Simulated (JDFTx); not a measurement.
Run report: SnO, geometry relaxation (part 4 of 4)

Continued. System: SnO (4 atoms in the cell). Method: Kohn-Sham DFT of a periodic cell, r2SCAN, SG15-PBE-1.2, no spin polarisation (JDFTx 1.7.0 (patched build)); cutoff 1360.57 eV, 3×3×2 k-mesh, fermi-dirac of 0.05 eV. The structure derives from a Materials Project entry.

Geometry of the input (Å; fractional positions):
```
3.8137  0.0000  0.0000
0.0000  3.8137  0.0000
0.0000  0.0000  4.8869
Sn 0.5000  0.0000  0.7646
Sn 0.0000  0.5000  0.2354
O  0.0000  0.0000  0.0000
O  0.5000  0.5000  0.0000
```

**What the program printed, continued**
```
-------- Electronic minimization -----------
Will mix electronic and kinetic density at each iteration.
	FillingsUpdate:  mu: +0.432605069  nElectrons: 40.000000
	FillingsUpdate:  mu: +0.432708510  nElectrons: 40.000000
SCF: Cycle:  0   F: -151.913683680530255   dF: -2.482e-04   |Residual|: 3.127e-02   |deigs|: 1.745e-05
	FillingsUpdate:  mu: +0.432553340  nElectrons: 40.000000
SCF: Cycle:  1   F: -151.913928390936775   dF: -2.447e-04   |Residual|: 1.295e-02   |deigs|: 8.020e-04
	FillingsUpdate:  mu: +0.432672425  nElectrons: 40.000000
[... 7 further cycles ...]
SCF: Cycle:  9   F: -151.913944682792419   dF: -1.460e-10   |Residual|: 1.173e-05   |deigs|: 1.327e-06
	FillingsUpdate:  mu: +0.432709670  nElectrons: 40.000000
SCF: Cycle: 10   F: -151.913944682834199   dF: -4.178e-11   |Residual|: 7.193e-06   |deigs|: 4.788e-07
SCF: Converged (|Delta E|<1.000000e-09 for 2 iters).

Setting wave functions to eigenvectors of Hamiltonian
# Lattice vectors:
R =
[      7.22121            0            0  ]
[            0      7.22121            0  ]
[            0            0      9.06527  ]
unit cell volume = 472.717

# Strain tensor in Cartesian coordinates:
[   0.00199433            0            0  ]
[            0   0.00199433            0  ]
[            0            0   -0.0183713  ]

# Stress tensor in Cartesian coordinates [Eh/a0^3]:
[  3.52741e-06            0            0  ]
[            0  3.52741e-06            0  ]
[            0            0  8.29274e-07  ]

# Ionic positions in lattice coordinates:
ion Sn   0.500000000000000   0.000000000000000   0.763409412174986 1
ion Sn   0.000000000000000   0.500000000000000   0.236590587825014 1
ion O   0.000000000000000   0.000000000000000  -0.000000000000000 1
ion O   0.500000000000000   0.500000000000000   0.000000000000000 1

# Forces in Cartesian coordinates:
force Sn   0.000000000000000  -0.000000000000000  -0.000148766325928 1
force Sn   0.000000000000000  -0.000000000000000   0.000148766325928 1
force O   0.000000000000000   0.000000000000000   0.000000000000000 1
force O   0.000000000000000  -0.000000000000000   0.000000000000000 1

# Energy components:
   Eewald =     -118.1335186866446065
       EH =       36.4901148081633480
     Eloc =     -103.2219784217885348
      Enl =      -31.2769418375341601
      Exc =      -21.1139807282030318
       KE =       85.3423601850880686
-------------------------------------
     Etot =     -151.9139446809189167
       TS =        0.0000000019152908
-------------------------------------
        F =     -151.9139446828341988

LatticeMinimize: Iter:  11  F: -151.913944682834199  |grad|_K:  3.708e-04  alpha:  1.000e+00  linmin: -1.697e-01

-------- Electronic minimization -----------
Will mix electronic and kinetic density at each iteration.
	FillingsUpdate:  mu: +0.432709670  nElectrons: 40.000000
	FillingsUpdate:  mu: +0.433138917  nElectrons: 40.000000
SCF: Cycle:  0   F: -151.913857707144246   dF: -6.945e-05   |Residual|: 2.118e-02   |deigs|: 5.324e-06
	FillingsUpdate:  mu: +0.432975677  nElectrons: 40.000000
SCF: Cycle:  1   F: -151.913939491642537   dF: -8.178e-05   |Residual|: 7.694e-03   |deigs|: 5.533e-04
	FillingsUpdate:  mu: +0.433031849  nElectrons: 40.000000
[... 6 further cycles ...]
SCF: Cycle:  8   F: -151.913945583183505   dF: -2.764e-10   |Residual|: 1.076e-05   |deigs|: 7.771e-07
	FillingsUpdate:  mu: +0.433032995  nElectrons: 40.000000
SCF: Cycle:  9   F: -151.913945583233414   dF: -4.991e-11   |Residual|: 4.802e-06   |deigs|: 6.730e-07
SCF: Converged (|Delta E|<1.000000e-09 for 2 iters).

Setting wave functions to eigenvectors of Hamiltonian
# Lattice vectors:
R =
[       7.2195            0            0  ]
[            0       7.2195            0  ]
[            0            0      9.06464  ]
unit cell volume = 472.46

# Strain tensor in Cartesian coordinates:
[   0.00175645            0            0  ]
[            0   0.00175645            0  ]
[            0            0   -0.0184393  ]

# Stress tensor in Cartesian coordinates [Eh/a0^3]:
[  2.23456e-06            0            0  ]
[            0  2.23456e-06            0  ]
[            0            0  1.06737e-06  ]

# Ionic positions in lattice coordinates:
ion Sn   0.500000000000000   0.000000000000000   0.763303524228447 1
ion Sn   0.000000000000000   0.500000000000000   0.236696475771553 1
ion O   0.000000000000000   0.000000000000000  -0.000000000000000 1
ion O   0.500000000000000   0.500000000000000   0.000000000000000 1

# Forces in Cartesian coordinates:
force Sn   0.000000000000000   0.000000000000000  -0.000076551566846 1
force Sn  -0.000000000000000  -0.000000000000000   0.000076551566846 1
force O   0.000000000000000   0.000000000000000   0.000000000000000 1
force O   0.000000000000000   0.000000000000000   0.000000000000000 1

# Energy components:
   Eewald =     -118.1667755857964721
       EH =       36.4686516426094727
     Eloc =     -103.1677731228560191
      Enl =      -31.2772198168615603
      Exc =      -21.1143414178675890
       KE =       85.3435127195647567
-------------------------------------
     Etot =     -151.9139455812074289
       TS =        0.0000000020259858
-------------------------------------
        F =     -151.9139455832334136

LatticeMinimize: Iter:  12  F: -151.913945583233414  |grad|_K:  2.286e-04  alpha:  1.000e+00  linmin: -3.089e-01

-------- Electronic minimization -----------
Will mix electronic and kinetic density at each iteration.
	FillingsUpdate:  mu: +0.433032995  nElectrons: 40.000000
	FillingsUpdate:  mu: +0.433843233  nElectrons: 40.000000
SCF: Cycle:  0   F: -151.913898484575526   dF: -2.832e-05   |Residual|: 2.203e-02   |deigs|: 2.490e-06
	FillingsUpdate:  mu: +0.433622267  nElectrons: 40.000000
SCF: Cycle:  1   F: -151.913942357114081   dF: -4.387e-05   |Residual|: 8.204e-03   |deigs|: 5.477e-04
	FillingsUpdate:  mu: +0.433649431  nElectrons: 40.000000
[... 6 further cycles ...]
SCF: Cycle:  8   F: -151.913946014081205   dF: -2.050e-10   |Residual|: 8.947e-06   |deigs|: 1.882e-06
	FillingsUpdate:  mu: +0.433620156  nElectrons: 40.000000
SCF: Cycle:  9   F: -151.913946014109854   dF: -2.865e-11   |Residual|: 9.119e-06   |deigs|: 2.473e-07
SCF: Converged (|Delta E|<1.000000e-09 for 2 iters).

Setting wave functions to eigenvectors of Hamiltonian
# Lattice vectors:
R =
[      7.21703            0            0  ]
[            0      7.21703            0  ]
[            0            0      9.06257  ]
unit cell volume = 472.028

# Strain tensor in Cartesian coordinates:
[   0.00141376            0            0  ]
[            0   0.00141376            0  ]
[            0            0   -0.0186637  ]

# Stress tensor in Cartesian coordinates [Eh/a0^3]:
[ -7.72605e-07            0            0  ]
[            0 -7.72605e-07            0  ]
[            0            0 -4.16508e-07  ]

# Ionic positions in lattice coordinates:
ion Sn   0.500000000000000   0.000000000000000   0.763241215644241 1
ion Sn   0.000000000000000   0.500000000000000   0.236758784355759 1
ion O   0.000000000000000   0.000000000000000  -0.000000000000000 1
ion O   0.500000000000000   0.500000000000000   0.000000000000000 1

# Forces in Cartesian coordinates:
force Sn  -0.000000000000000  -0.000000000000000  -0.000206266535519 1
force Sn   0.000000000000000   0.000000000000000   0.000206266535520 1
force O   0.000000000000000   0.000000000000000   0.000000000000000 1
force O  -0.000000000000000   0.000000000000000   0.000000000000000 1

# Energy components:
   Eewald =     -118.2094707656632693
       EH =       36.4449647542030846
     Eloc =     -103.1029437110729674
      Enl =      -31.2779318868534126
      Exc =      -21.1152884568854695
       KE =       85.3467240542958052
-------------------------------------
     Etot =     -151.9139460119762362
       TS =        0.0000000021336235
-------------------------------------
        F =     -151.9139460141098539

LatticeMinimize: Iter:  13  F: -151.913946014109854  |grad|_K:  3.001e-04  alpha:  1.000e+00  linmin:  1.024e-01
LatticeMinimize: Converged (|Delta F|<1.000000e-06 for 2 iters).

Dumping 'run.eigStats' ...
	eMin: -0.403273 at state 0 ( [ +0.000000 +0.000000 +0.000000 ] spin 0 )
	HOMO: +0.406103 at state 0 ( [ +0.000000 +0.000000 +0.000000 ] spin 0 )
	mu  : +0.433620
	LUMO: +0.463685 at state 4 ( [ +0.333333 +0.333333 +0.000000 ] spin 0 )
	eMax: +0.804603 at state 5 ( [ +0.333333 +0.333333 +0.500000 ] spin 0 )
	HOMO-LUMO gap: +0.057582
	Optical gap  : +0.088731 at state 0 ( [ +0.000000 +0.000000 +0.000000 ] spin 0 )
Done!
```

**Trajectory as extended XYZ (Å, eV, eV/Å), 14 frames, from step=0 to step=13**
```
4
Lattice="3.8137 0.0000 0.0000 0.0000 3.8137 0.0000 0.0000 0.0000 4.8869" Properties=species:S:1:pos:R:3:forces:R:3 step=0 energy=-4133.78474
Sn    1.9068    0.0000    3.7367    0.0000   0.0000   0.1843
Sn    0.0000    1.9068    1.1503    0.0000   0.0000  -0.1843
O     0.0000    0.0000    0.0000    0.0000   0.0000   0.0000
O     1.9068    1.9068    0.0000    0.0000   0.0000   0.0000
4
Lattice="3.8133 0.0000 0.0000 0.0000 3.8133 0.0000 0.0000 0.0000 4.8851" Properties=species:S:1:pos:R:3:forces:R:3 step=1 energy=-4133.78559
Sn    1.9066    0.0000    3.7372    0.0000   0.0000   0.1384
Sn    0.0000    1.9066    1.1479    0.0000   0.0000  -0.1384
O     0.0000    0.0000    0.0000    0.0000   0.0000   0.0000
O     1.9066    1.9066    0.0000    0.0000   0.0000   0.0000
4
Lattice="3.8128 0.0000 0.0000 0.0000 3.8128 0.0000 0.0000 0.0000 4.8784" Properties=species:S:1:pos:R:3:forces:R:3 step=2 energy=-4133.78687
Sn    1.9064    0.0000    3.7368    0.0000   0.0000   0.0187
Sn    0.0000    1.9064    1.1416    0.0000   0.0000  -0.0187
O     0.0000    0.0000    0.0000    0.0000   0.0000   0.0000
O     1.9064    1.9064    0.0000    0.0000   0.0000   0.0000
4
Lattice="3.8134 0.0000 0.0000 0.0000 3.8134 0.0000 0.0000 0.0000 4.8750" Properties=species:S:1:pos:R:3:forces:R:3 step=3 energy=-4133.78705
Sn    1.9067    0.0000    3.7348    0.0000   0.0000  -0.0025
Sn    0.0000    1.9067    1.1402    0.0000   0.0000   0.0025
O     0.0000    0.0000    0.0000    0.0000   0.0000   0.0000
O     1.9067    1.9067    0.0000    0.0000   0.0000   0.0000
4
Lattice="3.8153 0.0000 0.0000 0.0000 3.8153 0.0000 0.0000 0.0000 4.8657" Properties=species:S:1:pos:R:3:forces:R:3 step=4 energy=-4133.78744
Sn    1.9077    0.0000    3.7276    0.0000   0.0000  -0.0245
Sn    0.0000    1.9077    1.1382    0.0000   0.0000   0.0245
O     0.0000    0.0000    0.0000    0.0000   0.0000   0.0000
O     1.9077    1.9077    0.0000    0.0000   0.0000   0.0000
4
Lattice="3.8163 0.0000 0.0000 0.0000 3.8163 0.0000 0.0000 0.0000 4.8585" Properties=species:S:1:pos:R:3:forces:R:3 step=5 energy=-4133.78769
Sn    1.9081    0.0000    3.7214    0.0000   0.0000  -0.0345
Sn    0.0000    1.9081    1.1371    0.0000   0.0000   0.0345
O     0.0000    0.0000    0.0000    0.0000   0.0000   0.0000
O     1.9081    1.9081    0.0000    0.0000   0.0000   0.0000
4
Lattice="3.8185 0.0000 0.0000 0.0000 3.8185 0.0000 0.0000 0.0000 4.8360" Properties=species:S:1:pos:R:3:forces:R:3 step=6 energy=-4133.78823
Sn    1.9092    0.0000    3.7018    0.0000   0.0000  -0.0656
Sn    0.0000    1.9092    1.1342    0.0000   0.0000   0.0656
O     0.0000    0.0000    0.0000    0.0000   0.0000   0.0000
O     1.9092    1.9092    0.0000    0.0000   0.0000   0.0000
4
Lattice="3.8212 0.0000 0.0000 0.0000 3.8212 0.0000 0.0000 0.0000 4.8072" Properties=species:S:1:pos:R:3:forces:R:3 step=7 energy=-4133.78846
Sn    1.9106    0.0000    3.6764    0.0000   0.0000  -0.0972
Sn    0.0000    1.9106    1.1308    0.0000   0.0000   0.0972
O     0.0000    0.0000    0.0000    0.0000   0.0000   0.0000
O     1.9106    1.9106    0.0000    0.0000   0.0000   0.0000
4
Lattice="3.8210 0.0000 0.0000 0.0000 3.8210 0.0000 0.0000 0.0000 4.7935" Properties=species:S:1:pos:R:3:forces:R:3 step=8 energy=-4133.78724
Sn    1.9105    0.0000    3.6679    0.0000   0.0000  -0.1869
Sn    0.0000    1.9105    1.1256    0.0000   0.0000   0.1869
O     0.0000    0.0000    0.0000    0.0000   0.0000   0.0000
O     1.9105    1.9105    0.0000    0.0000   0.0000   0.0000
4
Lattice="3.8214 0.0000 0.0000 0.0000 3.8214 0.0000 0.0000 0.0000 4.7945" Properties=species:S:1:pos:R:3:forces:R:3 step=9 energy=-4133.78797
Sn    1.9107    0.0000    3.6667    0.0000   0.0000  -0.1440
Sn    0.0000    1.9107    1.1278    0.0000   0.0000   0.1440
O     0.0000    0.0000    0.0000    0.0000   0.0000   0.0000
O     1.9107    1.9107    0.0000    0.0000   0.0000   0.0000
4
Lattice="3.8219 0.0000 0.0000 0.0000 3.8219 0.0000 0.0000 0.0000 4.7970" Properties=species:S:1:pos:R:3:forces:R:3 step=10 energy=-4133.78898
Sn    1.9109    0.0000    3.6630    0.0000   0.0000  -0.0226
Sn    0.0000    1.9109    1.1340    0.0000   0.0000   0.0226
O     0.0000    0.0000    0.0000    0.0000   0.0000   0.0000
O     1.9109    1.9109    0.0000    0.0000   0.0000   0.0000
4
Lattice="3.8213 0.0000 0.0000 0.0000 3.8213 0.0000 0.0000 0.0000 4.7971" Properties=species:S:1:pos:R:3:forces:R:3 step=11 energy=-4133.78902
Sn    1.9106    0.0000    3.6622    0.0000   0.0000  -0.0076
Sn    0.0000    1.9106    1.1350    0.0000   0.0000   0.0076
O     0.0000    0.0000    0.0000    0.0000   0.0000   0.0000
O     1.9106    1.9106    0.0000    0.0000   0.0000   0.0000
4
Lattice="3.8204 0.0000 0.0000 0.0000 3.8204 0.0000 0.0000 0.0000 4.7968" Properties=species:S:1:pos:R:3:forces:R:3 step=12 energy=-4133.78905
Sn    1.9102    0.0000    3.6614    0.0000   0.0000  -0.0039
Sn    0.0000    1.9102    1.1354    0.0000   0.0000   0.0039
O     0.0000    0.0000    0.0000    0.0000   0.0000   0.0000
O     1.9102    1.9102    0.0000    0.0000   0.0000   0.0000
4
Lattice="3.8191 0.0000 0.0000 0.0000 3.8191 0.0000 0.0000 0.0000 4.7957" Properties=species:S:1:pos:R:3:forces:R:3 step=13 energy=-4133.78906
Sn    1.9095    0.0000    3.6603    0.0000   0.0000  -0.0106
Sn    0.0000    1.9095    1.1354    0.0000   0.0000   0.0106
O     0.0000    0.0000    0.0000    0.0000   0.0000   0.0000
O     1.9095    1.9095    0.0000    0.0000   0.0000   0.0000
```

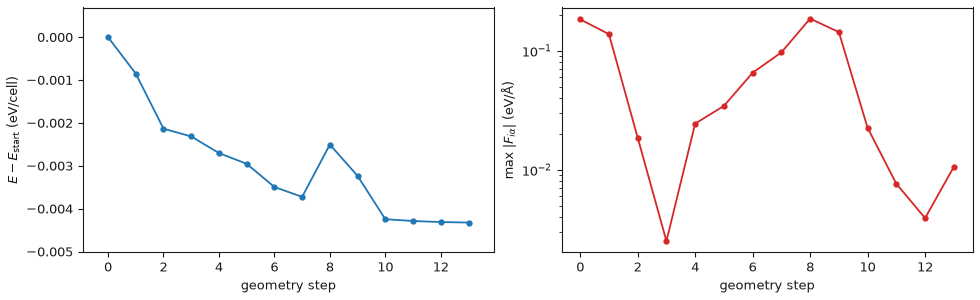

Figure 1. Progress of the relaxation, step by step (steps are counted from 0).

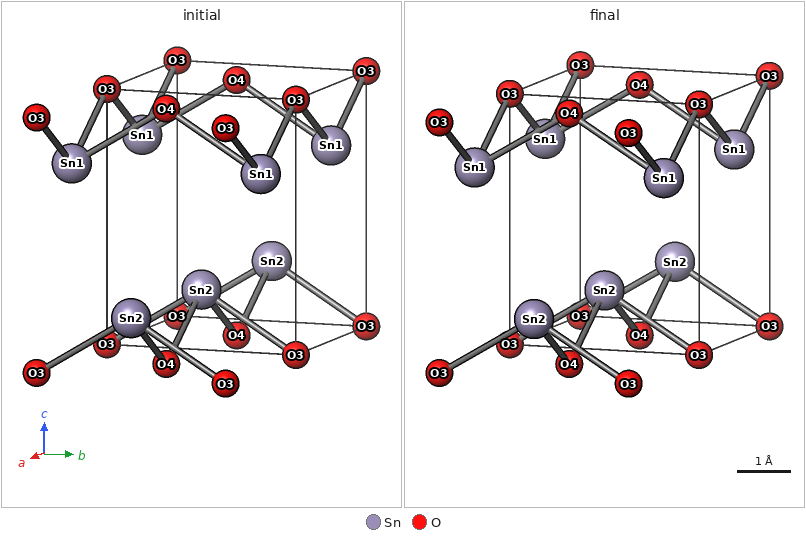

Figure 2. Before (left) and after (right) the relaxation, at one scale (ball-and-stick view of the cell of the calculation, repeated 2 × 1 × 1, seen slightly off an axis). Over 13 geometry steps the energy falls by 4.3 meV per cell of the calculation. The largest force component goes from 0.18 to 0.011 eV/Å. The largest moves relative to the cell, 0.007 Å, are those of Sn1 and Sn2. O stays in place. Cell: a = b 3.814 → 3.819 Å (+0.1 %), c 4.887 → 4.796 Å (−1.9 %). Volume −1.6 %. Among the contacts that change: Sn1–O3 2.227 → 2.222 Å. The space group stays P4/nmm (No. 129). (Atoms are counted from 1 in the order of the input.)

**Key numbers**

| quantity | value |
| --- | --- |
| outcome | converged |
| space group (tolerance 0.01 Å) | P4/nmm (129) |
| electrons treated | 40 |
| free energy | −4133.7891 eV |
| gap on the k-point mesh | 1.57 eV |
| pressure | 0.02 GPa |
| final volume | 69.95 Å³ |
| largest force (length of the vector) at the end | 0.011 eV/Å |
| final cell | a = 3.819 Å, b = 3.819 Å, c = 4.796 Å, α = 90.00°, β = 90.00°, γ = 90.00° |
| hardware | 1 thread of Intel Xeon (Granite Rapids), 192 GiB of memory available, shared host |

**Remarks**

Points of doubt noted for this run: coarse mesh; metagga forces on grid. The mesh needn't hold the band edges, so the true gap of this method can differ. The k-point mesh may be coarse for a cell of this size, so the results may not be converged.
